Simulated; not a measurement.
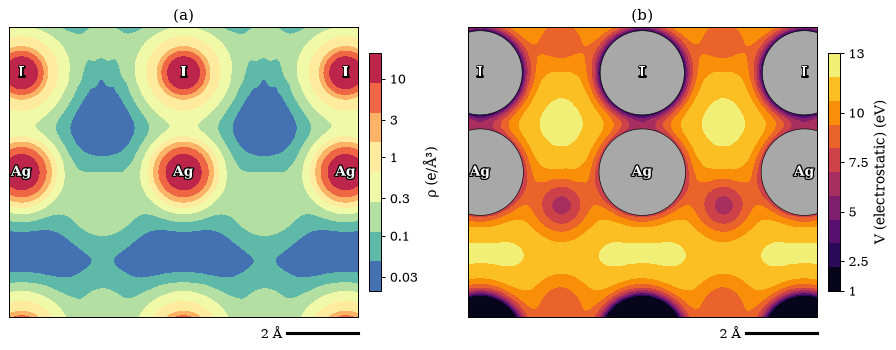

*AgI. (a) valence pseudo-density; (b) electrostatic potential (local pseudopotential plus Hartree) felt by an electron on the (100) plane of the conventional cell. Grey discs cover the atomic cores in the potential map.*

Space group P6₃mc; a cell that goes back to a database of computed crystals (as listed there, or changed since), not necessarily the ambient phase; started from the database structure prototype, which need not be the ambient phase.

Computed with DFT, PBEsol, plane waves, PAW.

Core electrons are frozen (PAW), and the valence fields are smoothed inside the atomic spheres.

```
CELL_PARAMETERS angstrom
4.56205 0.00000 0.00000
-2.28102 3.95085 0.00000
0.00000 0.00000 7.44602
ATOMIC_POSITIONS crystal
Ag 0.33333 0.66667 0.00226
Ag 0.66667 0.33333 0.50226
I 0.33333 0.66667 0.37764
I 0.66667 0.33333 0.87764
```

### Describe what can be read from this map.

Atoms in the plane: Ag and I. Ag–I (2.80 Å): the density is about 0.34 e/Å³ at the midpoint. Between the atoms the lowest density in this plane is 0.01 e/Å³. Outside the cores the potential energy rises away from the atoms and is highest about 2.6 Å from the nearest atoms; its zero is arbitrary.

### Does the calculation make it a metal, or give it a gap?

It is gapped, with a Kohn–Sham gap of 1.2 eV on the k-point mesh, an upper bound to the gap of this method.

Cost: the PBEsol relaxation behind this (4 atoms in its input) took 24 s of wall time on 2 threads of AMD EPYC 7R13 (Zen 3), with a peak memory of 0.47 GiB. Launch command: `dft run input.yaml --threads 2 --pin off --max-ram 29491MiB --backend cpu --events-out ev --progress --plain --runs-dir out`. The host was shared, so the time is rough. The program was a development build.
